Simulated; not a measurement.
CoO. A set of calculations on one system.

Space group I4/mmm; spin-polarised. It comes out metallic at this level (no Hubbard term), which in such compounds can be an artefact. Net moment 2.9 μB in the 2-atom cell of the calculation; not all magnetic orders were tried.

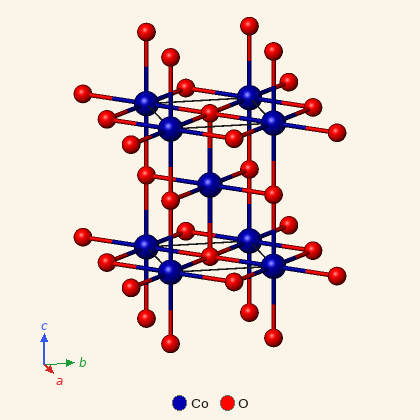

The conventional cell.

```
Co O
1.0
     3.01600    0.00000    0.00000
     0.00000    3.01600    0.00000
     0.00000    0.00000    4.21450
Co O
2 2
Direct
  0.00000 0.00000 0.00000
  0.50000 0.50000 0.50000
  0.00000 0.00000 0.50000
  0.50000 0.50000 0.00000
```

Level of theory: DFT PBE, scalar-relativistic, plane waves, PAW.

Core electrons are frozen (PAW), so the maps are meaningful between the atoms, not at the nuclei.

### 1. Bonding charge

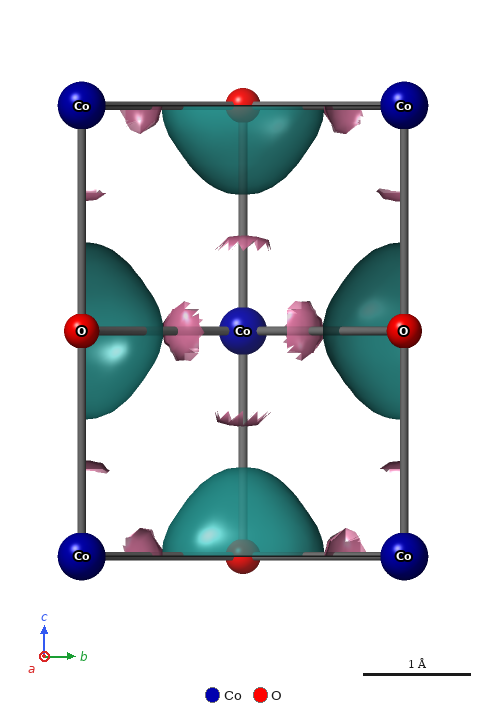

Density of the crystal less the sum of free-atom densities: teal surfaces at +0.08 and pink ones at −0.08 e/Å³, in the conventional cell seen along the a axis (the regions close to the nuclei are left out). Cores are masked to 0.8 Å (Co) and 0.6 Å (O).

Q: Read the map: where is density gained and where lost?

A: Co–O (2.11 Å): Δρ is −0.016 e/Å³ at the midpoint (close to a masked core, so read it with care). Co–Co (3.00 Å): Δρ is −0.03 e/Å³ at the midpoint. Over the whole cell, outside the masked cores, the largest gain lies at the edge of the masked core of O, and the largest loss lies at the edge of the masked core of Co. The rearranged charge, half the integral of |Δρ|, is about 0.23 e an atom. Bader charges: Co +1.24 and O −1.24 e.

### 2. States by energy

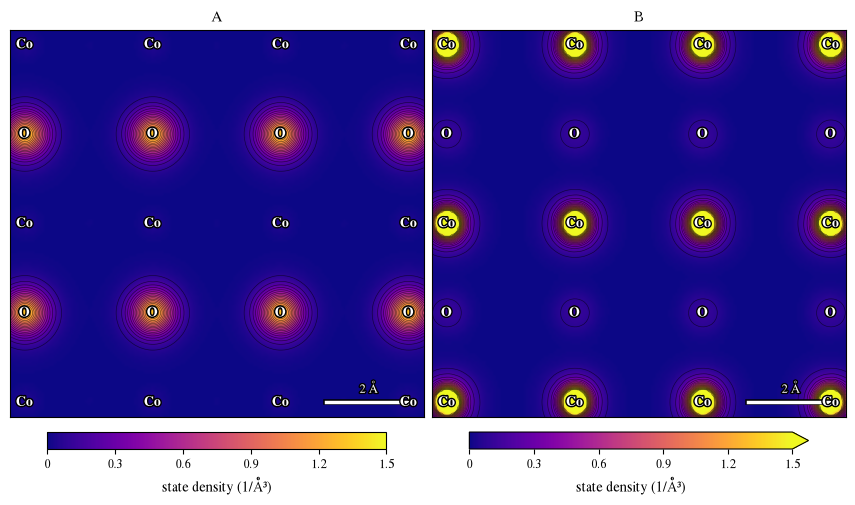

CoO: densities of the states in two energy windows, on the (100) plane of the conventional cell.

Q: The windows, about the Fermi level, are −20.4 to −18.3 eV and 0.0 to +1.2 eV. Which panel shows which?

A: Panel A: −20.4 to −18.3 eV, a separate group of bands (semicore or deep states), mainly O 2s (90 %) and Co 4s (10 %).
Panel B: 0.0 to +1.2 eV, the empty states just over the Fermi level, mainly Co 3d (90 %).
The characters are Löwdin shares on a minimal set of atomic orbitals.

### 3. Moving an atom

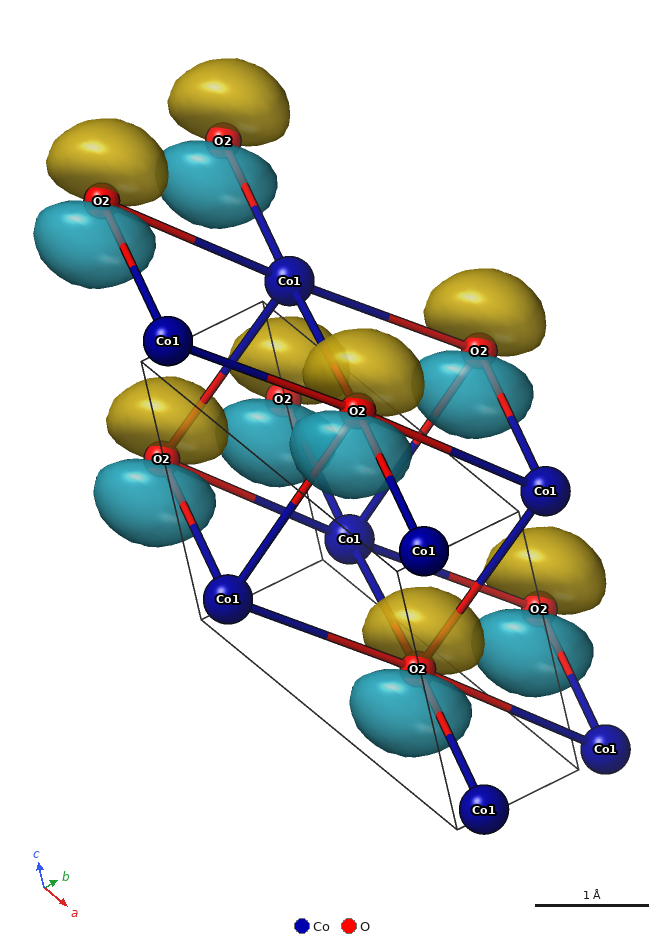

CoO: one atom of the 2-atom cell (and its periodic copies) was moved a little. Density after less density before, yellow at +0.2 and cyan at −0.2 e/Å³, seen slightly off an axis; cell a = 3.00 Å, b = 3.00 Å, c = 3.00 Å, α = 119.60°, β = 119.60°, γ = 90.69°. The lobes lie largely inside the PAW sphere, where the density is a smoothed one.

Q: Which atom moved, and which way?

A: O2 moved towards the yellow lobe, upwards in the picture. In the run the shift was 0.05 Å along [0 1 1] in the axes of the cell drawn.

Q: How much does the computed force on the atom change?

A: The force on it changes by 0.05 eV/Å along the move, against it: a stiffness of about 0.95 eV/Å² for this sublattice shift.

### 4. Change of volume

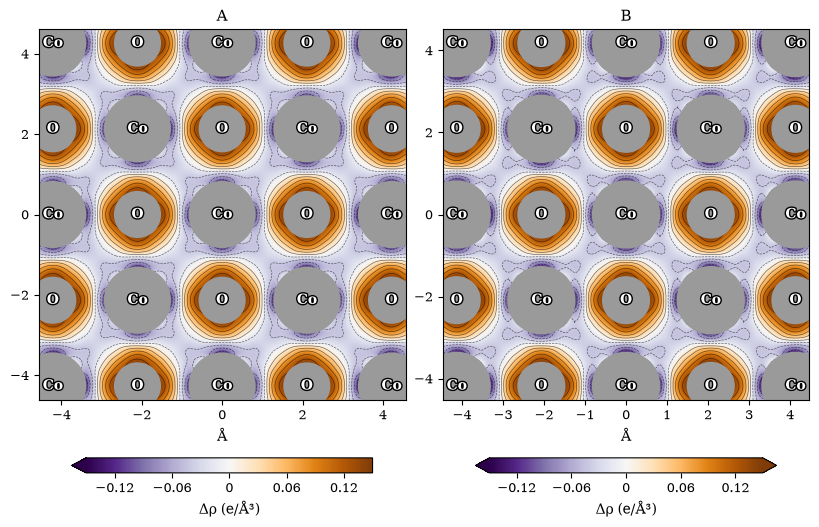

CoO: deformation density on the (11̄0) plane of the conventional cell at two volumes, with the same fractional coordinates and one colour scale. Grey discs cover the cores. Panel B has 94 % of the volume of panel A.

Q: How do bonds, bonding charge and pressure respond to this change of volume?

A: The pressure is 0 GPa in A and 11 GPa in B. Bader charges in A: Co +1.24 and O −1.24 e; in B: Co +1.22 and O −1.22 e. The rearranged charge is 0.23 e an atom in A and 0.23 e in B. The net moment is 2.95 μB a cell in A and 2.67 μB in B.

### 5. Another level of theory

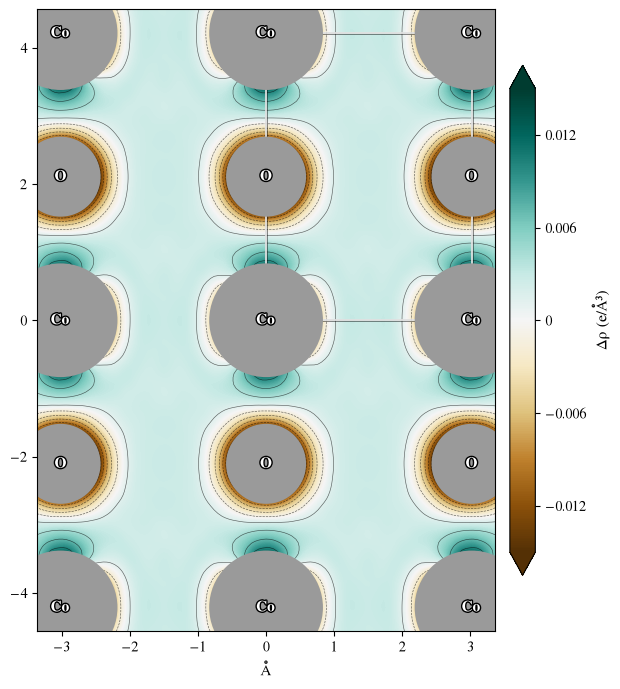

CoO: difference of two self-consistent densities at the same geometry, ρ(PBEsol) − ρ(PBE), on the (100) plane of the conventional cell. Grey discs cover the cores, where the PAW densities can't be compared. Cores are masked to 0.8 Å (Co) and 0.6 Å (O).

Both runs: unnamed code, scalar-relativistic, plane waves and PAW, same cutoff, k-points and PAW files (made with PBE).

Q: How does the change of level move the electrons?

A: Against PBE, and outside the masked cores, the largest gain, 0.008 e/Å³, lies 0.9 Å from a cobalt nucleus and 1.2 Å from an oxygen one, and the largest loss lies at the edge of the masked core of O.
- Bader charges are Co +1.24 and O −1.24 e with PBE and Co +1.22 and O −1.22 e with PBEsol.
- At this volume the pressure is 0 GPa with PBE and −9 GPa with PBEsol.
- The integrated |spin density| goes from 3.0 to 3.0 μB in the cell of the calculation.

### 6. Putting it together

Charge passes from Co (Pauling electronegativity 1.88) to O (3.44), the direction that the scale predicts; the Bader charges fall short of whole formal charges, as they usually do. The two pressures give a mean stiffness −ΔP/Δln V of about 170 GPa over this range, with the atoms held at their fractional positions.

Run times: 16 s (base cell), 5.9 s (state densities), 31 s (moved atom), 15 s (scaled cell) and 16 s (PBEsol), on 2 threads of Intel(R) Xeon(R) Platinum 8375C CPU @ 2.90GHz (Ice Lake) (shared host).
